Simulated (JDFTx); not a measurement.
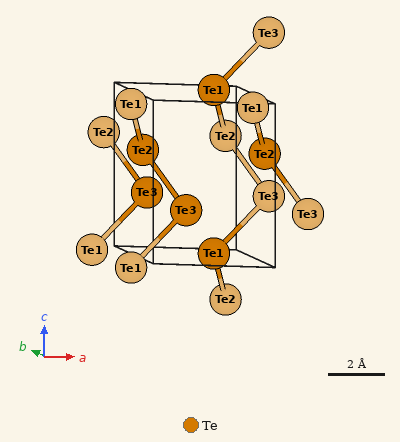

**Figure 1.** The input geometry (ball-and-stick view of the cell of the calculation, seen slightly off an axis; neighbours outside the cell are drawn fainter; atoms are numbered from 1 in the order of the input).

**Te: band-structure run**

System: Te (P3₁21, 3 atoms in the cell).
Method: Kohn-Sham DFT of a periodic cell, LDA, PseudoDojo-SR-LDA-0.4.1-standard, no spin polarisation (JDFTx 1.7.0 (patched build)).

The structure derives from an entry of the Crystallography Open Database.

**The input**
```
lattice \
    8.4168401591    -4.2084200795     0.0000000000 \
    0.0000000000     7.2891973974     0.0000000000 \
    0.0000000000     0.0000000000    11.1947375623
coords-type Lattice
ion Te     0.7310000000     0.7310000000     0.0000000000 1
ion Te     0.0000000000     0.2690000000     0.6666666667 1
ion Te     0.2690000000     0.0000000000     0.3333333333 1

ion-species pseudo/Te.upf
elec-cutoff 40 320
elec-ex-corr lda-PW
elec-smearing Fermi 0.0018374661
elec-n-bands 32
electronic-minimize nIterations 30 energyDiffThreshold 1e-06
davidson-band-ratio 1.3
forces-output-coords Cartesian
include path.kpoints
symmetries none
fix-electron-density run.$VAR

dump-name bands.$VAR
dump End Ecomponents EigStats BandEigs Kpoints Forces
```

**File path.kpoints**
```
kpoint +0.0000000000 +0.0000000000 +0.0000000000 0.020000000000
kpoint +0.0833333333 +0.0000000000 +0.0000000000 0.020000000000
kpoint +0.1666666667 +0.0000000000 +0.0000000000 0.020000000000
kpoint +0.2500000000 +0.0000000000 +0.0000000000 0.020000000000
kpoint +0.3333333333 +0.0000000000 +0.0000000000 0.020000000000
kpoint +0.4166666667 +0.0000000000 +0.0000000000 0.020000000000
kpoint +0.5000000000 +0.0000000000 +0.0000000000 0.020000000000
kpoint +0.4444444444 +0.1111111111 +0.0000000000 0.020000000000
kpoint +0.3888888889 +0.2222222222 +0.0000000000 0.020000000000
kpoint +0.3333333333 +0.3333333333 +0.0000000000 0.020000000000
kpoint +0.2857142857 +0.2857142857 +0.0000000000 0.020000000000
kpoint +0.2380952381 +0.2380952381 +0.0000000000 0.020000000000
kpoint +0.1904761905 +0.1904761905 +0.0000000000 0.020000000000
kpoint +0.1428571429 +0.1428571429 +0.0000000000 0.020000000000
kpoint +0.0952380952 +0.0952380952 +0.0000000000 0.020000000000
kpoint +0.0476190476 +0.0476190476 +0.0000000000 0.020000000000
kpoint +0.0000000000 +0.0000000000 +0.0000000000 0.020000000000
kpoint +0.0000000000 +0.0000000000 +0.1250000000 0.020000000000
kpoint +0.0000000000 +0.0000000000 +0.2500000000 0.020000000000
kpoint +0.0000000000 +0.0000000000 +0.3750000000 0.020000000000
kpoint +0.0000000000 +0.0000000000 +0.5000000000 0.020000000000
kpoint +0.0833333333 +0.0000000000 +0.5000000000 0.020000000000
kpoint +0.1666666667 +0.0000000000 +0.5000000000 0.020000000000
kpoint +0.2500000000 +0.0000000000 +0.5000000000 0.020000000000
kpoint +0.3333333333 +0.0000000000 +0.5000000000 0.020000000000
kpoint +0.4166666667 +0.0000000000 +0.5000000000 0.020000000000
kpoint +0.5000000000 +0.0000000000 +0.5000000000 0.020000000000
kpoint +0.4583333333 +0.0833333333 +0.5000000000 0.020000000000
kpoint +0.4166666667 +0.1666666667 +0.5000000000 0.020000000000
kpoint +0.3750000000 +0.2500000000 +0.5000000000 0.020000000000
kpoint +0.3333333333 +0.3333333333 +0.5000000000 0.020000000000
kpoint +0.2916666667 +0.2916666667 +0.5000000000 0.020000000000
kpoint +0.2500000000 +0.2500000000 +0.5000000000 0.020000000000
kpoint +0.2083333333 +0.2083333333 +0.5000000000 0.020000000000
kpoint +0.1666666667 +0.1666666667 +0.5000000000 0.020000000000
kpoint +0.1250000000 +0.1250000000 +0.5000000000 0.020000000000
kpoint +0.0833333333 +0.0833333333 +0.5000000000 0.020000000000
kpoint +0.0416666667 +0.0416666667 +0.5000000000 0.020000000000
kpoint +0.0000000000 +0.0000000000 +0.5000000000 0.020000000000
kpoint +0.5000000000 +0.0000000000 +0.5000000000 0.020000000000
kpoint +0.5000000000 +0.0000000000 +0.4000000000 0.020000000000
kpoint +0.5000000000 +0.0000000000 +0.3000000000 0.020000000000
kpoint +0.5000000000 +0.0000000000 +0.2000000000 0.020000000000
kpoint +0.5000000000 +0.0000000000 +0.1000000000 0.020000000000
kpoint +0.5000000000 +0.0000000000 +0.0000000000 0.020000000000
kpoint +0.3333333333 +0.3333333333 +0.0000000000 0.020000000000
kpoint +0.3333333333 +0.3333333333 +0.1250000000 0.020000000000
kpoint +0.3333333333 +0.3333333333 +0.2500000000 0.020000000000
kpoint +0.3333333333 +0.3333333333 +0.3750000000 0.020000000000
kpoint +0.3333333333 +0.3333333333 +0.5000000000 0.020000000000
```

Command:
```bash
jdftx -c 1 -i bands.in -o bands.out
```

**Output**
```
*************** JDFTx 1.7.0 (patched build) ***************

Input parsed successfully to the following command list (including defaults):
[... the input with its defaults ...]

---------- Initializing the Grid ----------
R =
[      8.41684     -4.20842            0  ]
[            0       7.2892            0  ]
[            0            0      11.1947  ]
unit cell volume = 686.82
G =
[   0.746502   0.430993         -0  ]
[          0   0.861986          0  ]
[          0         -0   0.561262  ]
Minimum fftbox size, Smin = [  68  68  92  ]
Chosen fftbox size, S = [  70  70  96  ]

---------- Initializing tighter grid for wavefunction operations ----------
R =
[      8.41684     -4.20842            0  ]
[            0       7.2892            0  ]
[            0            0      11.1947  ]
unit cell volume = 686.82
G =
[   0.746502   0.430993         -0  ]
[          0   0.861986          0  ]
[          0         -0   0.561262  ]
Minimum fftbox size, Smin = [  48  48  64  ]
Chosen fftbox size, S = [  48  48  64  ]

---------- Exchange Correlation functional ----------
Initalized Slater LDA exchange.
Initalized Perdew-Wang LDA correlation.

---------- Setting up pseudopotentials ----------
Width of ionic core gaussian charges (only for fluid interactions / plotting) set to 0

Reading pseudopotential file 'pseudo/Te.upf':
  'Te' pseudopotential, 'SLA  PW   NOGX NOGC' functional
  Generated using ONCVPSP code by D. R. Hamann
  16 valence electrons, 3 orbitals, 6 projectors, 1001 radial grid points, with lMax = 2
    4D    l: 2   occupation: 10.0   eigenvalue: -1.532468
    5S    l: 0   occupation:  2.0   eigenvalue: -0.564382
    5P    l: 1   occupation:  4.0   eigenvalue: -0.224579
  Core radius for overlap checks: 2.04 bohrs.

Initialized 1 species with 3 total atoms.

Folded 50 k-points by 1x1x1 to 50 k-points.

---------- Setting up k-points, bands, fillings ----------
No reducable k-points.
Computing the number of bands and number of electrons
Calculating initial fillings.
nElectrons:  48.000000   nBands: 32   nStates: 50

----- Setting up reduced wavefunction bases (one per k-point) -----
average nbasis = 8292.620 , ideal nbasis = 8299.018

---------- Setting up ewald sum ----------
Optimum gaussian width for ewald sums = 2.930921 bohr.
Real space sum over 1089 unit cells with max indices [  5  5  4  ]
Reciprocal space sum over 2535 terms with max indices [  6  6  7  ]

---------- Allocating electronic variables ----------
Reading n from file 'run.n' ... done
Initializing wave functions:  linear combination of atomic orbitals
Note: number of bands (32) exceeds available atomic orbitals (27)

----------- Band structure minimization -------------
Minimization will be done independently for each quantum number.

---- Minimization of quantum number:     0  [ +0.0000000 +0.0000000 +0.0000000 ]  0.040000000 ----
BandDavidson: Iter:   0  Eband: -0.388907670854241
BandDavidson: Iter:   1  Eband: -0.420363549721285  dEband: -3.145588e-02
BandDavidson: Iter:   2  Eband: -0.427328892239654  dEband: -6.965343e-03
BandDavidson: Iter:   3  Eband: -0.428595943839664  dEband: -1.267052e-03
[... 720 lines of inner loops ...]
BandDavidson: Iter:   9  Eband: -0.426909326843983  dEband: -2.376590e-06
BandDavidson: Iter:  10  Eband: -0.426910233635854  dEband: -9.067919e-07
BandDavidson: Converged (dEband<1.000000e-06)
	FillingsUpdate:  mu: +0.324709695  nElectrons: 48.000000
WARNING: these k-points are no uniform mesh, so that mu and the fillings of partly filled bands are only those of these points: take mu from the calculation that made the density or potential.

Dumping 'bands.eigStats' ...
	eMin: -1.048588 at state 38 ( [ +0.000000 +0.000000 +0.500000 ] spin 0 )
	HOMO: +0.321430 at state 49 ( [ +0.333333 +0.333333 +0.500000 ] spin 0 )
	mu  : +0.324710
	LUMO: +0.325876 at state 49 ( [ +0.333333 +0.333333 +0.500000 ] spin 0 )
	eMax: +0.668622 at state 11 ( [ +0.238095 +0.238095 +0.000000 ] spin 0 )
	HOMO-LUMO gap: +0.004446
	Optical gap  : +0.004446 at state 49 ( [ +0.333333 +0.333333 +0.500000 ] spin 0 )
Done!
```

**Results in brief**

- outcome: converged
- space group (tolerance 0.01 Å): P3₁21 (152)
- electrons treated: 48
- Fermi energy: 8.829 eV
- gap on the band path: 0.12 eV
- hardware: 1 thread of Arm Neoverse V2, 24 GiB of memory available, shared host
- wall time: 2.2 min
- peak memory: 0.32 GiB

**Remarks**

Points of doubt noted for this run: coarse mesh. The k-point mesh may be coarse for a cell of this size, so the results may not be converged.
